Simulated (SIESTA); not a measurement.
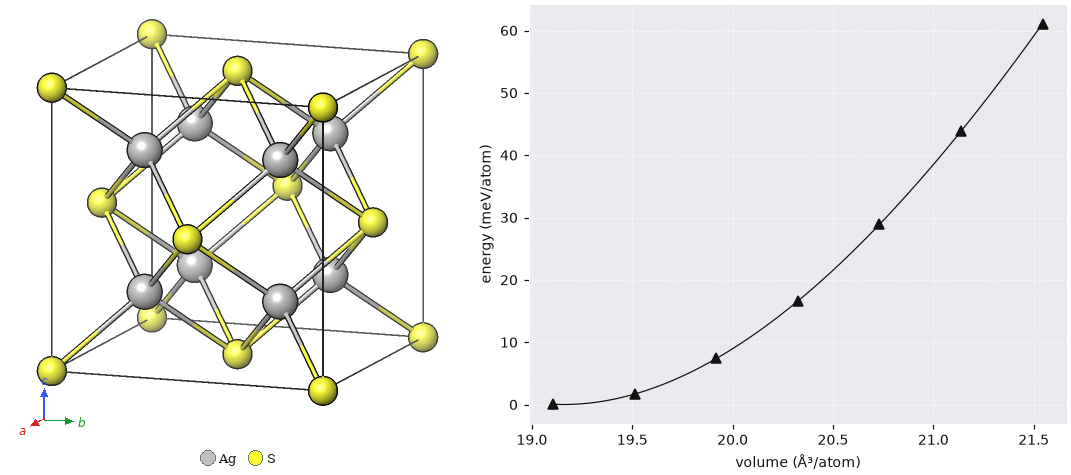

Method: DFT in numerical atomic orbitals with pseudopotentials, no spin polarisation; energies at scaled volumes of the given cell, shape and fractions fixed, counted from the fit's minimum, third-order Birch-Murnaghan fit (SIESTA 5.4.2). Level: PBEsol.

- k mesh: 7×7×7
- occupations: Fermi–Dirac
- smearing width: 0.05 eV
- potentials: PseudoDojo 0.4 standard, converted to PSML
- program settings: basis DZP, mesh cutoff 800 Ry

Cell as given: a = 4.418 Å, b = 4.418 Å, c = 4.418 Å, α = 60.00°, β = 60.00°, γ = 60.00°; 3 atoms.

**Figure.** Energy against volume for Ag₂S, space group Fm-3m (No. 225). The conventional cell is drawn beside the plot.

A third-order Birch–Murnaghan fit gives V0 = 19.16 Å³/atom, B0 = 84.7 GPa and B′ = 5.5. The energy rises from 0.04 meV/atom at volume 19.11 Å³/atom to 61.12 meV/atom at 21.54 Å³/atom.

Note: the fit and the printed pressures don't fully agree, or the minimum lies near the end of the range; short basis over semicore shells.

Run time: the PBEsol equation of state behind this (3 atoms in its input) needed 3.4 min of wall time on one thread of Arm Neoverse V2. The host was shared with other jobs, which can slow a run.
